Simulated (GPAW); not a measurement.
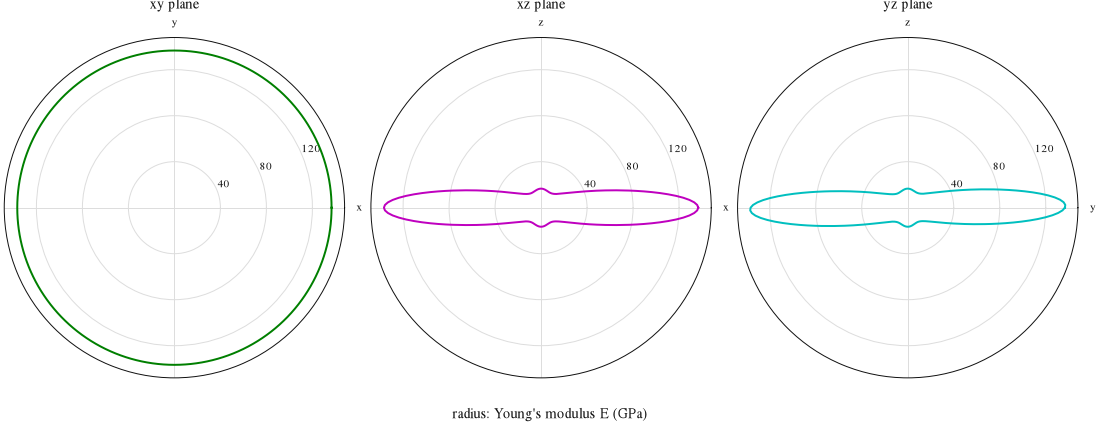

The plot gives the computed Young's modulus as a function of direction in the xy, xz and yz planes for HfS₂, space group P-3m1 (No. 164).

Structure:
```xyz
3
Lattice="3.6030 0.0000 0.0000 -1.8015 3.1203 0.0000 0.0000 0.0000 5.9226" Properties=species:S:1:pos:R:3 pbc="T T T"
Hf    0.0000    0.0000    0.0000
S     0.0000    2.0802    1.4476
S     1.8015    1.0401    4.4749
```

Computed with GPAW 26.7.0: PAW DFT in plane waves, on a grid or in atomic orbitals, no spin polarisation; elastic constants in Voigt order on the axes of the given cell. Level: WC.

```tsv
setting	value
k mesh	6×6×3
occupations	Fermi–Dirac
smearing width	0.05 eV
potentials	PAW data sets made by gpaw setup for the functional
wave cutoff	600 eV
read at	relaxed cell
program settings	basis pw, grid held yes
```

The cell shown is the relaxed one, at which the result was read.

Q: Between which limits does E lie over all directions?

A: Over all directions E runs from 15.0 to 137.1 GPa, a ratio of 9.1, a strong anisotropy.

Q: What is E along the Cartesian axes and along their diagonal?

A: E is 136.7 GPa along x, 136.7 GPa along y and 16.6 GPa along z, and 20.6 GPa along the body diagonal x + y + z.

Timing: the WC elastic-constant run behind this (3 atoms in its input) took 13 min (wall time) on one thread of Arm Neoverse V2. The host was shared with other jobs, which can slow a run.
